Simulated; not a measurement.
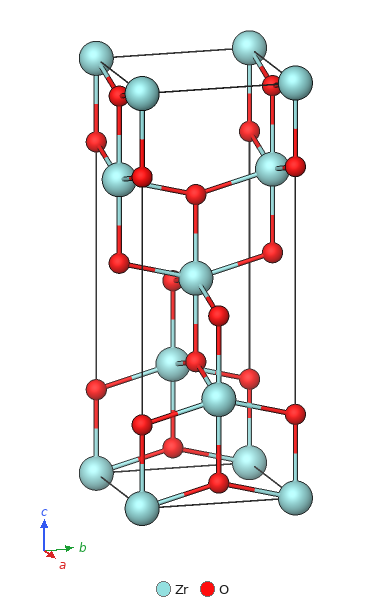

Ball-and-stick drawing of the structure, looking slightly off an axis. Atoms at the boundary of the conventional unit cell (the box) are drawn once for each face, edge or corner they touch. Cell: a = 4.01 Å, b = 4.01 Å, c = 10.70 Å, α = 90.00°, β = 90.00°, γ = 90.00°.

Source of the structure: a structure listed in the Materials Project. Earlier steps of the study may have refined or changed the cell and positions. The program was used for an electronic-structure calculation on it.

What structure is drawn here?

The formula is ZrO2. It is body-centred tetragonal, space group I4_1/amd (No. 141). Its structure type: anatase. In the cell are 4 Zr, 8 O, which makes 4 formula units. Each Zr atom is coordinated by six O at about 2.1 to 2.2 Å. Around each O lie three Zr at about 2.1 to 2.2 Å. Some metal-metal contacts may not be counted. The bonds build a three-dimensional framework.

Method used: unnamed code, DFT r2SCAN, scalar-relativistic, plane waves, PAW. It ran with plane waves up to 500 eV, k-points about 0.28 Å⁻¹ apart, Gaussian smearing of 0.02 eV, no spin polarisation.

What does the calculation say: metal or gapped?

An insulator at this level, with a gap of 4.49 eV, indirect.

What net charge does each kind of atom have (Bader)?

Zr +2.69 e; O -1.35 e.

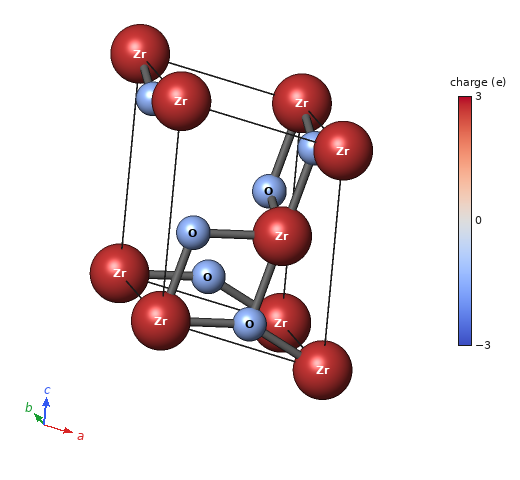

The atoms coloured by those charges. The run's cell of 6 atoms is drawn in a reduced setting, so axes and origin can differ from the first picture.

Does the calculation find this structure at rest?

Yes. All forces vanish to within 0.01 eV/Å. The pressure is 0.0 GPa, close to zero.

Run time: the r2SCAN single point behind this (6 atoms in its input) took 2.4 min of wall time on one thread of Arm Neoverse V1, with a peak memory of 0.87 GiB. The command was `dft run input.yaml --threads 1 --pin off --max-ram 2560MiB --backend cpu --events-out ev --progress --plain --runs-dir out`. The host was shared with other jobs. The program was a development build.
